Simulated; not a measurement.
System: Bi₂Te₃, space group R-3m (No. 166).

The given structure:
```yaml
crystal:
  lattice:
    - [2.19300, 1.26610, 10.16570]
    - [-2.19300, 1.26610, 10.16570]
    - [0.00000, -2.53230, 10.16570]
  atoms:
    - { symbol: Bi, position: [0.40000, 0.40000, 0.40000] }
    - { symbol: Bi, position: [0.60000, 0.60000, 0.60000] }
    - { symbol: Te, position: [0.00000, 0.00000, 0.00000] }
    - { symbol: Te, position: [0.20950, 0.20950, 0.20950] }
    - { symbol: Te, position: [0.79050, 0.79050, 0.79050] }
```

Method: periodic Kohn-Sham DFT of a crystal at fixed atoms, scaled to the stated factor times the given cell; pressure positive in compression. Level: PBEsol, no spin-orbit coupling.

| setting | value |
| --- | --- |
| method | frozen-core PAW |
| relativity | scalar |
| k mesh | 7×7×7 |
| occupations | Fermi–Dirac |
| smearing width | 0.08 eV |
| wave cutoff | 420 eV |
| PAW set | soft_2 |

V(given) is 33.87 Å³/atom.

What does the calculation give for the pressure and largest field gradient Vzz against V/V(given)? The V/V(given) takes the values 0.96, 0.99, 1.02, 1.06.

The pressure falls from 1.677 GPa at V/V(given) 0.96 to −3.177 GPa at 1.06, and changes sign near 0.99. The largest field gradient Vzz falls from 9.792 1e21 V/m² at V/V(given) 0.96 to 9.733 1e21 V/m² at 1.06.

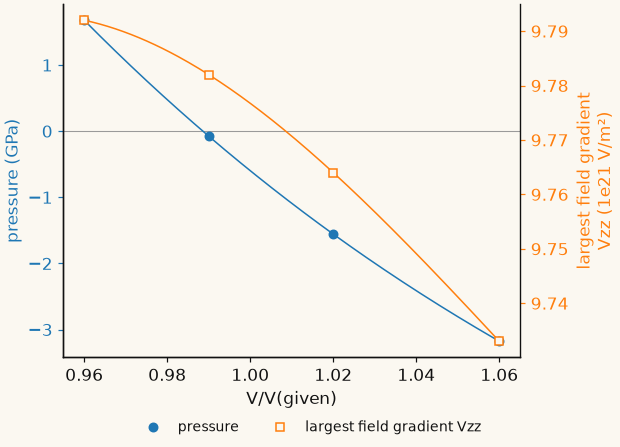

Limits of the calculation: PAW files made with PBE; field gradient without spin-orbit coupling on heavy atoms; no spin-orbit coupling on heavy atoms; small gap, it may come from the mesh; the atomic fractions, and in a volume scan the shape, are frozen while scaling, which makes layered, chain and framework solids too stiff.

Run times: 4 timed runs behind this (inputs of 5 atoms) needed 13 to 14 s of wall time each, on 2 threads of Arm Neoverse V1. Launch command: `dft run input.yaml --threads 2 --pin off --max-ram 8192MiB --backend cpu --events-out ev --progress --plain --runs-dir out`. The hosts were shared, so the times are rough. The program was a development build.
